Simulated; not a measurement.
Here is a crystal structure:

```
CELL_PARAMETERS angstrom
6.20116 0.00000 0.00000
-3.10058 5.37036 0.00000
0.00000 0.00000 24.32903
ATOMIC_POSITIONS crystal
Nb 0.16667 0.33333 0.31400
Nb 0.16667 0.83333 0.31400
Nb 0.66667 0.33333 0.31400
Nb 0.66667 0.83333 0.31400
N 0.33333 0.16667 0.36603
N 0.33333 0.66667 0.36603
N 0.83333 0.16667 0.36603
N 0.83333 0.66667 0.36603
Nb 0.50000 0.50000 0.41806
Nb 0.50000 0.00000 0.41806
Nb 0.00000 0.50000 0.41806
Nb 0.00000 0.00000 0.41806
N 0.68303 0.34064 0.46904
N 0.66405 0.83254 0.47041
N 0.15760 0.34388 0.46910
N 0.15827 0.81417 0.46905
Nb 0.81919 0.66161 0.53047
Nb 0.82088 0.15862 0.53123
Nb 0.32140 0.66131 0.53355
Nb 0.32789 0.16450 0.51357
N 0.99165 0.49639 0.56700
N 0.99089 0.99507 0.56310
N 0.49454 0.50135 0.56488
N 0.49481 0.99408 0.56493
H 0.15044 0.91948 0.66188
H 0.15551 0.84637 0.68600
```

Question: What would you see if this were drawn?

Answer: The structure is one of Nb6HN6. The cell comprises 2 formula units: 12 Nb, 2 H, 12 N.

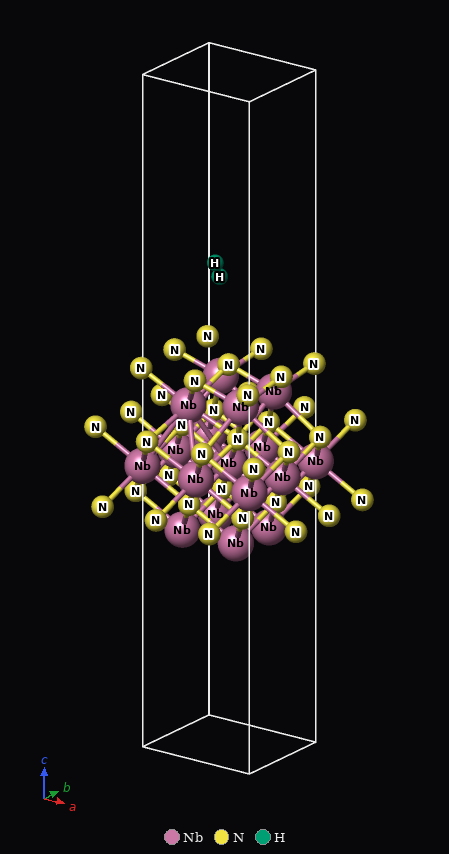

The image is a ball-and-stick drawing of a crystal, viewed slightly off an axis. Lines trace the edges of the simulation cell. A few atoms beyond the faces are included. Colours: niobium pink, hydrogen teal, nitrogen yellow.

The cell started as a structure based on an entry of the Crystallography Open Database, from which, or from its relaxed cell, a slab was cut and an adsorbate added. The atoms were relaxed in a fixed cell with DFT PBE+D3(BJ), scalar-relativistic, plane waves, PAW, but for twelve held in place.

Some atoms or directions were held in place while the rest relaxed, and force components of up to 1.5 eV/Å remain.

Time and hardware: the PBE+D3(BJ) relaxation behind this (26 atoms in its input) took 13 min of wall time on 4 threads of Arm Neoverse V1, with a peak memory of 2.6 GiB. Launch command: `dft run input.yaml --threads 4 --pin off --max-ram 10240MiB --backend cpu --events-out ev --progress --plain --runs-dir out`. The host was shared with other jobs. The program was a development build.
